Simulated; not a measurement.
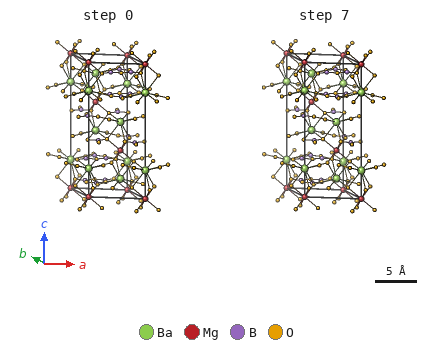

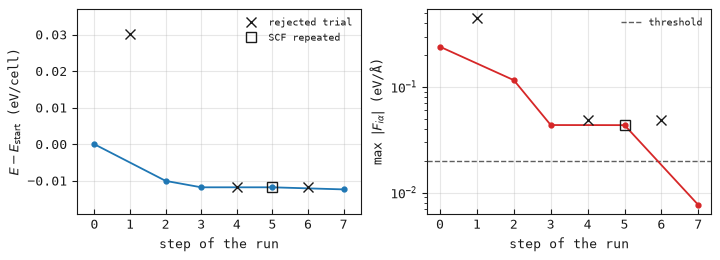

First and last geometry of a relaxation of crystalline Ba2MgB6O12 (set up in R-3), with the history of the run. The picture is a ball-and-stick view of the conventional cell (3 times the calculation's cell), seen slightly off an axis. Lengths and directions refer to the drawn axes.

Method: DFT, PBE, plane-wave PAW, default files, scalar-relativistic.

The input:
```yaml
crystal:
  lattice:
    - [3.547, 2.0478614048, 5.5736666667]
    - [-3.547, 2.0478614048, 5.5736666667]
    - [0.0, -4.0957228096, 5.5736666667]
  atoms:
    - { symbol: Ba, position: [0.7881726667, 0.7881726667, 0.7881726667] }
    - { symbol: Ba, position: [0.2118273333, 0.2118273333, 0.2118273333] }
    - { symbol: Mg, position: [0.0, 0.0, 0.0] }
    - { symbol: B, position: [0.24255, 0.63535, 0.35685] }
    - { symbol: B, position: [0.35685, 0.24255, 0.63535] }
    - { symbol: B, position: [0.63535, 0.35685, 0.24255] }
    - { symbol: B, position: [0.75745, 0.36465, 0.64315] }
    - { symbol: B, position: [0.64315, 0.75745, 0.36465] }
    - { symbol: B, position: [0.36465, 0.64315, 0.75745] }
    - { symbol: O, position: [0.31355, 0.08385, 0.84245] }
    - { symbol: O, position: [0.84245, 0.31355, 0.08385] }
    - { symbol: O, position: [0.08385, 0.84245, 0.31355] }
    - { symbol: O, position: [0.68645, 0.91615, 0.15755] }
    - { symbol: O, position: [0.15755, 0.68645, 0.91615] }
    - { symbol: O, position: [0.91615, 0.15755, 0.68645] }
    - { symbol: O, position: [0.19636, 0.46326, 0.57456] }
    - { symbol: O, position: [0.57456, 0.19636, 0.46326] }
    - { symbol: O, position: [0.46326, 0.57456, 0.19636] }
    - { symbol: O, position: [0.80364, 0.53674, 0.42544] }
    - { symbol: O, position: [0.42544, 0.80364, 0.53674] }
    - { symbol: O, position: [0.53674, 0.42544, 0.80364] }
kpoints:
  mp_grid: { grid: [4, 4, 4] }
scf:
  occupations: { method: fermi_dirac, width: 0.02 }
hamiltonian:
  xc: pbe
  pseudopotentials: { kind: paw }
output:
  forces: true
  stress: true
  populations: true
  efg:
    quadrupole_moments_barn: { Ba: 0.236, Mg: 0.1994, B: 0.04059, O: -0.02558 }
    contact_densities: true
  write_density: true
  write_potential: true
  elf: true
  volumetric_format: npy
relax:
  f_tol: 0.02
  max_steps: 60
```

Command:
```bash
dft run input.yaml --threads 1 --pin off --max-ram 3072MiB --backend cpu --events-out ev --progress --plain --runs-dir out
```

**Read the history and describe the run.**

It converged. The largest moves, 0.027 Å, are those of Ba1 and Ba2. Ba2 goes along −c. By element the largest moves are Ba 0.027 Å, O 0.008 Å, B 0.007 Å. Mg stays in place. The cell doesn't change. Some distances before and after: Ba1–Mg3 3.542 → 3.515 Å, Ba1–O13 2.767 → 2.747 Å, B4–O18 1.402 → 1.408 Å, Ba1–O10 2.880 → 2.885 Å. The space group stays R-3 (No. 148). After 3 accepted moves (7 points after the start) the energy has fallen by 12.4 meV per cell of the calculation. The largest force component goes from 0.24 to 0.0076 eV/Å. The line search rejected the trial steps at points 1, 4, 6 of the run, counted from 0. 1 step only repeated the SCF at the same geometry. The run took 2.5 min on 1 thread of Intel(R) Xeon(R) Platinum 8488C (Sapphire Rapids), with other jobs on the host, peak memory 0.7 GiB.

```tsv
step	E − E(0), meV/atom	largest force component, eV/Å	note
0	0.00	0.2401	
1	1.44	0.4487	rejected
2	-0.48	0.1159	
3	-0.56	0.0436	
4	-0.56	0.0490	rejected
5	-0.56	0.0435	same geometry, SCF repeated
6	-0.56	0.0487	rejected
7	-0.59	0.0076
```
